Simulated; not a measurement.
System: Ti$_{5}$Al$_{15}$B (cell with a defect).

The calculation's input:

```
crystal:
  lattice:
    - [-5.7680202884, -1.9226734295, 4.311404796]
    - [-1.9226734295, 5.7680202884, -4.311404796]
    - [1.9226734295, -5.7680202884, -4.311404796]
  atoms:
    - { symbol: Ti, position: [0.4, 0.6, 0.8] }
    - { symbol: Ti, position: [0.0, 0.0, 0.0] }
    - { symbol: Ti, position: [0.2, 0.8, 0.4] }
    - { symbol: Ti, position: [0.8, 0.2, 0.6] }
    - { symbol: Ti, position: [0.6, 0.4, 0.2] }
    - { symbol: Al, position: [0.8, 0.7, 0.1] }
    - { symbol: Al, position: [0.4, 0.1, 0.3] }
    - { symbol: Al, position: [0.6, 0.9, 0.7] }
    - { symbol: Al, position: [0.2, 0.3, 0.9] }
    - { symbol: Al, position: [1.0, 0.5, 0.5] }
    - { symbol: Al, position: [0.7, 0.05, 0.15] }
    - { symbol: Al, position: [0.3, 0.45, 0.35] }
    - { symbol: Al, position: [0.5, 0.25, 0.75] }
    - { symbol: Al, position: [0.1, 0.65, 0.95] }
    - { symbol: Al, position: [0.9, 0.85, 0.55] }
    - { symbol: Al, position: [0.5, 0.75, 0.25] }
    - { symbol: Al, position: [0.1, 0.15, 0.45] }
    - { symbol: Al, position: [0.3, 0.95, 0.85] }
    - { symbol: Al, position: [0.9, 0.35, 0.05] }
    - { symbol: Al, position: [0.7, 0.55, 0.65] }
    - { symbol: B, position: [0.6792575293, 0.7817787359, 0.8923961699] }
basis:
  ecutwfc: 420
  xc_grid: 2
kpoints:
  mp_grid: { grid: [4, 4, 4], shift: [0.5, 0.5, 0.5] }
hamiltonian:
  xc: pbe
scf:
  occupations: { method: gaussian, width: 0.1 }
output:
  forces: true
  stress: false
  eigenvalues: true
  write_density: true
  write_potential: true
  elf: true
  volumetric_format: npy
relax:
  adjacent_minimum: "off"
  f_tol: 0.02
  max_steps: 60
```

Launched as:

```sh
dft run input.yaml --threads 4 --pin off --max-ram 10240MiB --backend cpu --events-out ev --progress --plain --runs-dir out
```

The fields are those of the run's last geometry, not of the input's.

Computed without spin polarisation.

All numbers below come from DFT PBE, scalar-relativistic, plane waves, PAW.

**What will maps of the valence pseudo-density and electron localisation function show?**

Al–B (2.04 Å): the density is about 0.47 e/Å³ at the midpoint; the ELF peaks at about 0.80 between the atoms.
Ti–B (2.07 Å): ρ at the midpoint is about 0.65 e/Å³; the ELF peaks at about 0.80 in the valence shell of B, 0.7 Å from its nucleus, and is about 0.40 at the midpoint.
Ti–Al (2.63 Å): ρ is about 0.24 e/Å³ halfway; the ELF is about 0.30 at the midpoint.

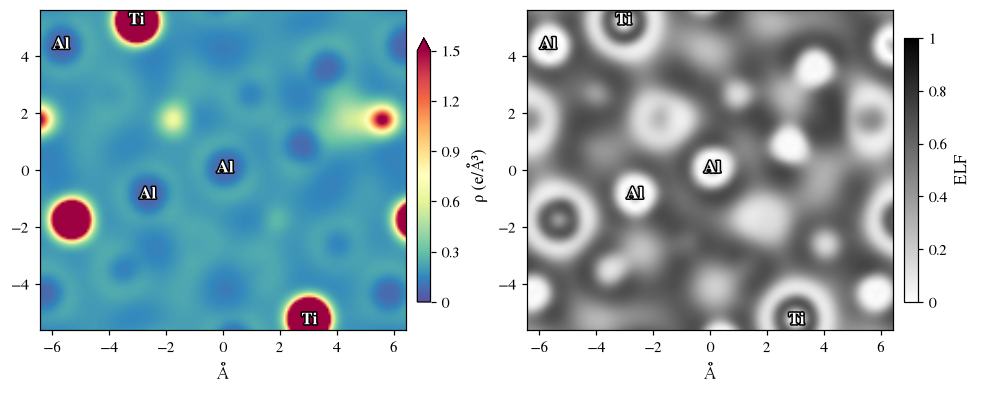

Computed valence pseudo-density and electron localisation function on the (111) plane of the calculation cell, in this order. Atoms just off the plane (Ti, 0.3 Å away, Al, 0.3 Å away and B, 0.9 Å away) can leave unmarked features too.

In a PAW calculation such maps are meaningful between the atoms, not at the nuclei.

Cost: the PBE relaxation behind this (21 atoms in its input) took 87 s of wall time on 4 threads of virtual AMD Turin (Zen 5), with a peak memory of 1.3 GiB. The host was shared, so the time is rough. The program was a development build.
